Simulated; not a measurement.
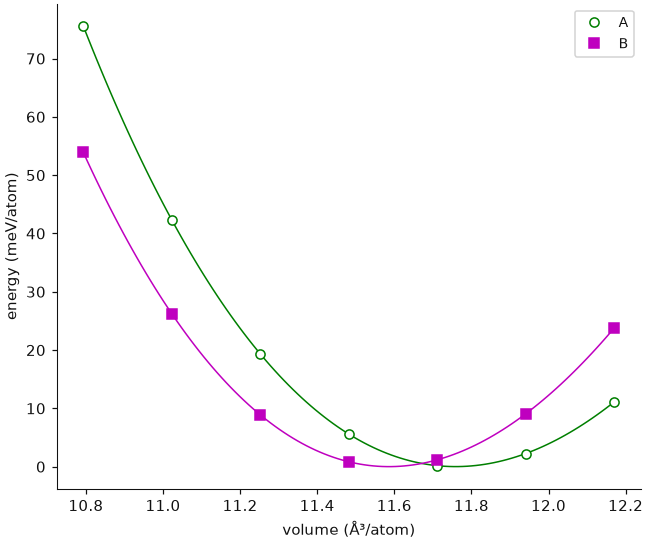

The figure compares two calculations of the energy against volume, each curve from its own zero. The first is for HfN, space group Fm-3m (No. 225).

The cell holds 2 atoms.

Method: plane-wave DFT, no spin polarisation; energies at scaled volumes of the given cell, shape and fractions fixed, counted from the fit's minimum, third-order Birch-Murnaghan fit. Level: r2SCAN.

| setting | value |
| --- | --- |
| k mesh | 10×10×10 |
| occupations | Fermi–Dirac |
| smearing width | 0.05 eV |
| potentials | built-in PAW |
| wave cutoff | 500 eV |
| density cutoff | 2000 eV |

In the second, the level changes from r2SCAN to PBE. The second calculation uses wave cutoff 420.0 eV.

Which of A and B is the second calculation, and what did the change do?

Answer. A. The equilibrium volume rises from 11.59 to 11.76 Å³/atom (+1.5 %) and the bulk modulus falls from 282 to 262 GPa (−7.1 %).

V0 and the bulk modulus come from third-order Birch–Murnaghan fits.

Time and hardware: 16 timed runs behind this (inputs of 2 atoms) took 0.78 to 12 s of wall time each (median 1.6 s), on 2 threads of AMD EPYC 7R13 (Zen 3). The hosts were shared, so the times are rough. The program was a development build.
